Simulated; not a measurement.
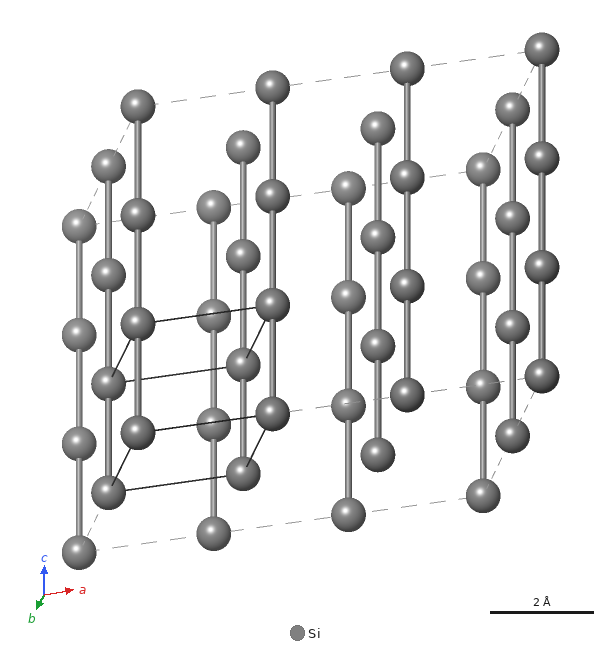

Shown here is a ball-and-stick view of the crystal, taken from a general direction. The drawing covers 3×2×3 cells, and the solid lines enclose one simulation cell.

The run was set up as follows:
```yaml
crystal:
  lattice:
    - [2.7515699556, 0.0, 0.0]
    - [-1.3757849778, 2.3829294819, 0.0]
    - [0.0, 0.0, 2.3430366705]
  atoms:
    - { symbol: Si, position: [0.0, 0.0, 0.0] }
basis:
  ecutwfc: 500
kpoints:
  mp_grid: { grid: [24, 24, 20] }
hamiltonian:
  xc: r2scan
scf:
  occupations: { method: gaussian, width: 0.15 }
output:
  forces: true
  stress: true
  eigenvalues: true
  write_density: true
  write_potential: true
  elf: true
  volumetric_format: npy
```
Run as:
```sh
dft run input.yaml --threads 1 --pin off --max-ram 2560MiB --backend cpu --events-out ev --progress --plain --runs-dir out
```

Method: DFT r2SCAN, scalar-relativistic, plane waves, PAW; plane-wave cutoff 500 eV, 24×24×20 k-mesh, Gaussian smearing of 0.15 eV, no spin polarisation.

> What is the band gap, if any?

No gap: in this calculation bands cross the Fermi level.

> How far is the cell from zero pressure?

The computed pressure is 0.0 GPa, close to zero. The stress isn't hydrostatic: its largest component is 15.9 GPa in size.

The structure comes from a structure listed in the Materials Project. The cell was then strained or its atoms displaced on purpose. A calculation with the program used it as input.

The r2SCAN single point behind this needed 9.6 s of wall time on one thread of Intel Xeon at 2.7 GHz, with a peak memory of 0.45 GiB. The host was shared, and the program was a development build.
